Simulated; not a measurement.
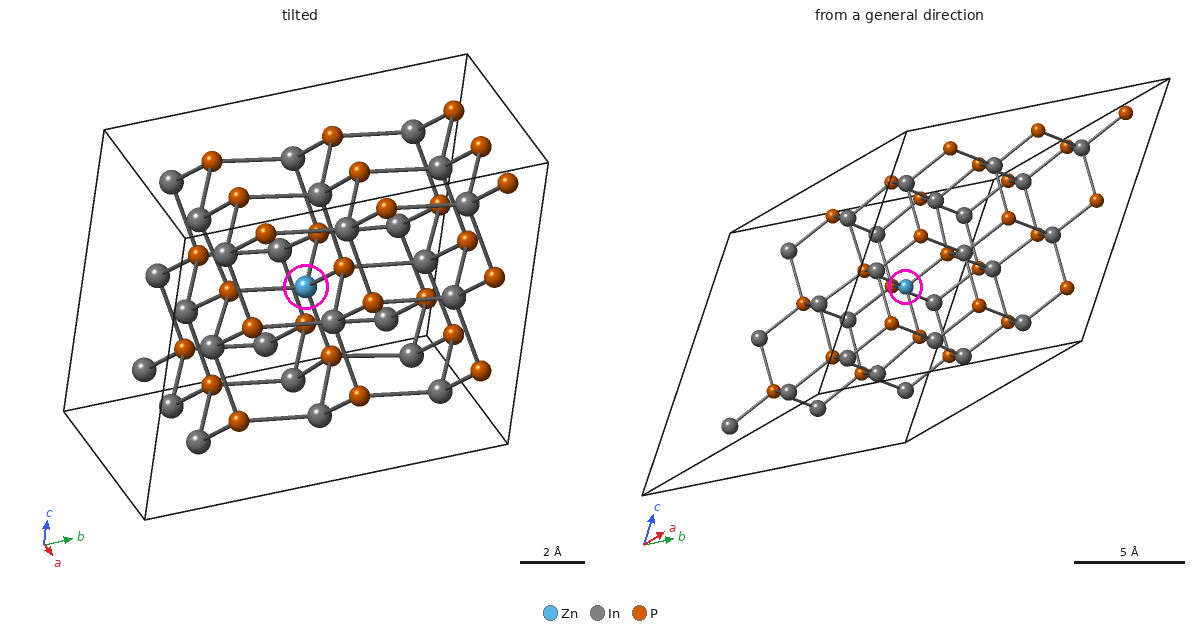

Drawn in the ball-and-stick manner and seen slightly off an axis and from a general direction. The supercell is outlined; an atom on or near a face, edge or corner is repeated at each equivalent position. The host is InP, in a cell of 54 sites, and the cell carries a charge of -1. A ring marks the defect's site.

Q: Identify the point defect.

A: Zinc on an indium site (a substitutional impurity). It is bonded to four P in a tetrahedral arrangement at about 2.4 Å.

The atoms were relaxed in the host's cell with DFT PBE, scalar-relativistic, plane waves, PAW.

Run time: the PBE relaxation behind this took 4.9 min of wall time on 8 threads of Intel Xeon at 2.5 GHz (Skylake/Cascade Lake). Shared machine; development build.
